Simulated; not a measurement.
# Run report: HfO2, band-structure calculation (part 2 of 2)

Continued. System: HfO2 (P4₂/nmc, 6 atoms in the cell). Method: DFT, HSE06, plane waves, PAW, no spin polarisation; cutoff 420 eV, 4×4×4 k-mesh, fixed occupations. The structure derives from a Materials Project entry. The geometry comes from this level: r2SCAN.

Geometry of the input (Å; fractional positions):
```
3.5767  0.0000  0.0000
0.0000  3.5767  0.0000
0.0000  0.0000  5.2022
Hf 0.5000  0.5000  0.5000
Hf 0.0000  0.0000  0.0000
O  0.0000  0.5000  0.6962
O  0.5000  0.0000  0.8038
O  0.5000  0.0000  0.3038
O  0.0000  0.5000  0.1962
```

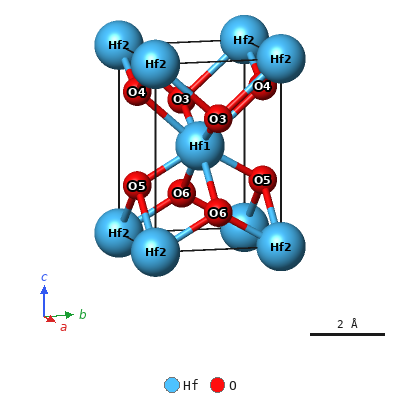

The structure (ball-and-stick view of the cell of the calculation, seen slightly off an axis; atoms are numbered from 1 in the order of the input). An atom can appear more than once, as a periodic image.

```
hybrid outer 3: dexx = +6.055e-9 eV, tail = 3.45e-9 eV, Δε = 1.39e-4 eV (about 2.39e-5 eV left of the loop's levels), ΔF = 4.15e-5 eV/Å (tail 9.94e-5)
NSCF: frozen V_eff on 6 k-points
hybrid SCF converged: 3 outer / 15 inner (+2 warm-up), last move |dexx| = 6.06e-9 eV, tail = 3.45e-9 eV
Stability not checked: this state was not tested for a lower state beside it, because the functional holds exact exchange (a hybrid, or Hartree-Fock), whose exchange loop this test does not read (fock_operator; see scf.lower_state_search)
Free energy (F): -33723.411284 eV
Frozen-core exchange: fock
Harris-Foulkes:  -33723.411284 eV  (|F-HF|=2.47e-10)
Internal energy: -33723.411284 eV  (E = F + TS)
E sigma→0 (E₀):  -33723.411284 eV
Fermi energy:    13.817749 eV
--- Per-component energies (eV) ---
  E_band       = -125.354269
  E_kinetic    = 1541.653751
  E_local      = -11657.165175  (includes V_loc(G=0)·N_el)
  E_nonlocal   = -2328.644376
  E_hartree    = 5338.176922
  E_xc         = -709.629987
  E_vxc        = -719.051018  (∫ρ·V_xc dr)
  E_exx        = -309.258713  (= α·E_x^exact, valence–valence)
  E_paw        = -14335.972586  (= ΣΔE_a)
  E_vpaw       = 2980.006478  (= ΣTr[D̂ρ^β])
  E_aug_tail   = 0.010004  (compensation charges beyond the density's cutoff)
  E_ewald      = -11264.778527
  E_core_change = 2.197404  (= ΣΔE_core)
  E_smearing   = -0.000000  (= −TS)
  E_closure    = 0.000002  (closes the sum)
  Σ components = -33723.411284   (vs F -33723.411284, Δ=0.00e0)
--- Forces (eV/Å), atoms counted from 1 ---
  atom   1  Hf     0.00000000     0.00000000    -0.00000000
  atom   2  Hf     0.00000000     0.00000000     0.00000000
  atom   3  O      0.00000000     0.00000000     0.04289914
  atom   4  O      0.00000000     0.00000000    -0.04289914
  atom   5  O      0.00000000     0.00000000    -0.04289914
  atom   6  O      0.00000000     0.00000000     0.04289914
  max |Σ_I F_I| component: 1.39e-17 eV/Å
--- Stress (GPa, compression-positive) ---
        0.012424       0.000000       0.000000
        0.000000       0.012424       0.000000
        0.000000       0.000000      -0.365615
  P = ⅓ Tr σ = -0.1136 GPa (-1.136 kbar)
--- Band table (eV; the first three rows and the last of 18) ---
  k-point 0: bands = ["-49.0592", "-49.0404", "-16.7901", "-16.3700", "-16.3700", "-16.2791", "-16.2396", "-16.2396", "-5.8639", "-4.2007", "-3.8016", "-3.4006", "1.0675", "1.0675", "1.0759", "1.0779", "1.0779", "1.0897", "1.0955", "1.1050", "1.1050", "1.1162", "1.1181", "1.1181", "1.1378", "1.3147", "8.1687", "8.7361", "8.9706", "8.9706", "10.9693", "10.9693", "12.3944", "12.3944", "13.1018", "13.6445", "13.7423", "13.7423", "20.1870", "20.2418", "21.4590", "21.8121", "21.9424"]
  k-point 1: bands = ["-49.0564", "-49.0431", "-16.7216", "-16.3610", "-16.3512", "-16.3512", "-16.2589", "-16.2589", "-5.5952", "-4.1653", "-4.0835", "-3.4981", "1.0693", "1.0693", "1.0752", "1.0790", "1.0790", "1.0985", "1.1039", "1.1039", "1.1131", "1.1159", "1.1159", "1.1173", "1.1194", "1.2697", "8.7583", "9.1395", "9.1395", "9.3549", "10.4568", "10.4568", "12.1483", "12.7326", "12.7832", "12.7832", "13.7797", "13.7797", "20.4353", "20.5310", "21.5151", "21.5354", "22.6256"]
  k-point 2: bands = ["-49.0498", "-49.0498", "-16.5479", "-16.5479", "-16.3075", "-16.3075", "-16.3031", "-16.3031", "-4.9173", "-4.9173", "-3.7907", "-3.7907", "1.0715", "1.0715", "1.0797", "1.0797", "1.0901", "1.0901", "1.1034", "1.1034", "1.1058", "1.1058", "1.1133", "1.1133", "1.1835", "1.1835", "9.4962", "9.4962", "9.8637", "9.8637", "10.2957", "10.2957", "10.9204", "10.9204", "13.0666", "13.0666", "13.8177", "13.8177", "20.9453", "20.9453", "21.2394", "21.2394", "24.0992"]
  k-point 17: bands = ["-49.0373", "-49.0373", "-16.6509", "-16.6509", "-16.6509", "-16.6509", "-16.4031", "-16.4031", "-3.7796", "-3.7796", "-3.7796", "-3.7796", "1.0514", "1.0514", "1.0700", "1.0700", "1.0812", "1.0812", "1.0812", "1.0812", "1.0876", "1.0876", "1.1348", "1.1348", "1.1348", "1.1348", "9.0585", "9.0585", "9.0654", "9.0654", "11.7703", "11.7703", "11.7703", "11.7703", "12.2869", "12.2869", "13.7808", "13.7808", "21.5559", "21.5559", "21.8674", "21.8674", "22.9106"]
```

File bands.tsv
```
# k_distance	band_0	band_1	band_2	band_3	band_4	band_5	band_6	band_7	band_8	band_9	band_10	band_11	band_12	band_13	band_14	band_15	band_16	band_17	band_18	band_19	band_20	band_21	band_22	band_23	band_24	band_25	band_26	band_27	band_28	band_29	band_30	band_31	band_32	band_33	band_34	band_35	band_36	band_37	band_38	band_39	band_40	band_41	band_42
# fermi_ev = 13.817749
# lock_threshold_ev = 1e-6
# [0, 0, 0] at k_distance = 0.000000
# [0, 0.5, 0] at k_distance = 0.878351
# [0.5, 0.5, 0] at k_distance = 1.756703
# [0, 0, 0.5] at k_distance = 3.137894
# [0, 0.5, 0.5] at k_distance = 4.016245
# [0.5, 0.5, 0.5] at k_distance = 4.894597
# levels_relative_to = fermi_ev
# free_energy_ev = -33723.411284
# largest_residual_norms_ev = 9.789e-5 9.796e-5 5.963e-4 4.113e-4 5.211e-4 5.215e-4 4.030e-4 4.033e-4 4.884e-4 4.860e-4 6.467e-4 4.852e-4 1.575e-3 1.579e-3 1.903e-3 1.904e-3 3.056e-3 3.057e-3 4.105e-3 2.080e-3 2.890e-3 2.891e-3 1.595e-3 1.595e-3 2.486e-3 2.312e-3 1.907e-3 1.908e-3 7.750e-4 7.756e-4 1.319e-3 1.312e-3 1.312e-3 1.313e-3 1.161e-3 1.161e-3 9.900e-4 9.906e-4 1.072e-3 1.072e-3 2.085e-3 2.088e-3 1.867e-3
0.000000	-62.876927	-62.858120	-30.607841	-30.187762	-30.187762	-30.096814	-30.057310	-30.057310	-19.681613	-18.018493	-17.619353	-17.218313	-12.750228	-12.750228	-12.741853	-12.739869	-12.739869	-12.728054	-12.722274	-12.712748	-12.712748	-12.701599	-12.699673	-12.699673	-12.679923	-12.503041	-5.649087	-5.081673	-4.847107	-4.847107	-2.848487	-2.848487	-1.423343	-1.423343	-0.715952	-0.173224	-0.075408	-0.075408	6.369285	6.424001	7.641266	7.994352	8.124635
0.878351	-62.861293	-62.861293	-30.492781	-30.492781	-30.288708	-30.288708	-30.105927	-30.105927	-18.249441	-18.249441	-17.546058	-17.546058	-12.753039	-12.753039	-12.741774	-12.741774	-12.738622	-12.738622	-12.720554	-12.720554	-12.708983	-12.708983	-12.698474	-12.698474	-12.671346	-12.671346	-4.726734	-4.726734	-3.390551	-3.390551	-3.249027	-3.249027	-2.274375	-2.274375	-1.519601	-1.519601	-0.182389	-0.182389	6.798938	6.798938	7.892747	7.892747	9.146788
1.756703	-62.855054	-62.855054	-30.642195	-30.642195	-30.286963	-30.286963	-30.219371	-30.219371	-17.821681	-17.821681	-17.387407	-17.387407	-12.765341	-12.765341	-12.749042	-12.749042	-12.738468	-12.738468	-12.729761	-12.729761	-12.726846	-12.726846	-12.709795	-12.709795	-12.659915	-12.659915	-6.041253	-6.041253	-3.154275	-3.154275	-3.056864	-3.056864	-1.119205	-1.119205	-0.824884	-0.824884	-0.549903	-0.549903	7.465748	7.465748	7.939863	7.939863	8.975384
3.137894	-62.867542	-62.867542	-30.365618	-30.365618	-30.125207	-30.125207	-30.120829	-30.120829	-18.735008	-18.735008	-17.608481	-17.608481	-12.746213	-12.746213	-12.738069	-12.738069	-12.727621	-12.727621	-12.714367	-12.714367	-12.711999	-12.711999	-12.704498	-12.704498	-12.634228	-12.634228	-4.321573	-4.321573	-3.954077	-3.954077	-3.522024	-3.522024	-2.897385	-2.897385	-0.751136	-0.751136	0.000000	0.000000	7.127531	7.127531	7.421615	7.421615	10.281499
4.016245	-62.861288	-62.861288	-30.607190	-30.607190	-30.165317	-30.165317	-30.105864	-30.105864	-18.448274	-18.448274	-17.364383	-17.364383	-12.755526	-12.755526	-12.746191	-12.746191	-12.733084	-12.733084	-12.720786	-12.720786	-12.713004	-12.713004	-12.696932	-12.696932	-12.660953	-12.660953	-4.181322	-4.181322	-3.787117	-3.787117	-3.017419	-3.017419	-2.030406	-2.030406	-1.509543	-1.509543	-1.034064	-1.034064	6.963776	6.963776	7.367658	7.367658	9.224313
4.894597	-62.855062	-62.855062	-30.468642	-30.468642	-30.468642	-30.468642	-30.220891	-30.220891	-17.597390	-17.597390	-17.597390	-17.597390	-12.766303	-12.766303	-12.747744	-12.747744	-12.736525	-12.736525	-12.736525	-12.736525	-12.730150	-12.730150	-12.682948	-12.682948	-12.682948	-12.682948	-4.759292	-4.759292	-4.752380	-4.752380	-2.047481	-2.047481	-2.047481	-2.047481	-1.530830	-1.530830	-0.036960	-0.036960	7.738163	7.738163	8.049691	8.049691	9.092893
```

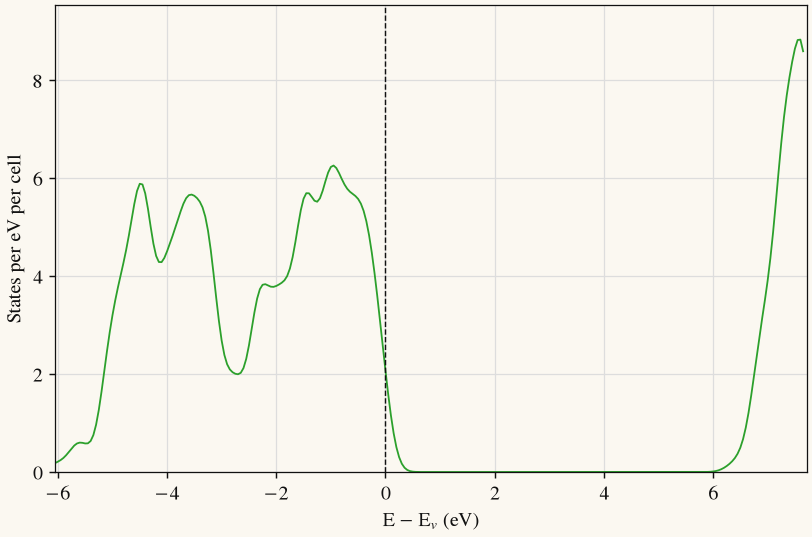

Density of states (the curve is built from the levels of the k mesh with Gaussians 0.4 eV wide, which also blur the band edges), with energies from the valence-band top. There is a gap of 6.37 eV on the k-point mesh. Small ripples come from the finite k-point mesh.

The HSE06 single point behind this (6 atoms in its input) took 49 s of wall time on 4 threads of Arm Neoverse V1, with a peak memory of 1.2 GiB. Launch command: `dft run input.yaml --threads 4 --pin off --max-ram 6451MiB --backend cpu --events-out ev --progress --plain --runs-dir out`. The host was shared with other jobs. The program was a development build.
